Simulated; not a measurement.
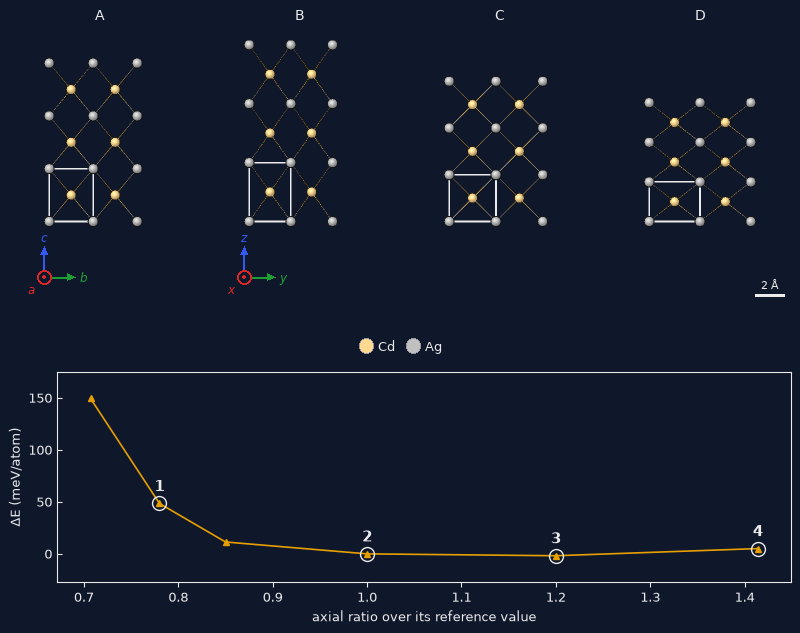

A scan of a crystal of CdAg (Pm-3m): the ratio of the cell's length along z to its lengths across, counted as 1 for the reference, is changed at fixed volume (a tetragonal or Bain path), with the atoms kept at their fractional coordinates. x, y and z are the Cartesian axes of the input. The frames are shuffled; the numbered points of the plot belong to them. Style: ball-and-stick. Shown: the cell of the calculation, repeated 2 × 2 × 3 with one cell outlined, along the a axis.

Theory: DFT LDA, scalar-relativistic, plane waves, PAW. (plane-wave cutoff 420 eV; k-point mesh 16 × 16 × 16; occupations gaussian; smearing width 0.15 eV; no spin polarisation). Energies (free energies at the smearing named) are counted from the cell as listed in its source, which wasn't relaxed.

Question: Which frame belongs to which numbered point?

Answer: Point 1 is frame D (the relative ratio 0.78, 48.5 meV/atom); 2 is frame C (the relative ratio 1.00, 0.0 meV/atom); 3 is frame A (the relative ratio 1.20, −1.8 meV/atom); 4 is frame B (the relative ratio 1.414, 5.1 meV/atom). Of the computed points the lowest is at the relative ratio 1.20, −1.8 meV/atom. At the ends of the scan the energy is 149.5 meV/atom (0.707) and 5.1 meV/atom (1.414). The unrelaxed reference is under a pressure of −5.8 GPa. The distortion takes the space group from Pm-3m to P4/mmm. At the relative ratio 1.414 the cell of the drawing goes a 3.330 → 2.967 Å, b 3.330 → 2.967 Å, c 3.330 → 4.195 Å.

Time and hardware: 6 of the runs behind this (LDA single point; inputs of 2 atoms) took 6.8 to 24 s of wall time each (median 19 s), on one thread (processor not recorded). Launch command: `dft run input.yaml --threads 1 --pin off --max-ram 1228MiB --backend cpu --events-out ev --progress --plain --runs-dir out`. The program was a development build.
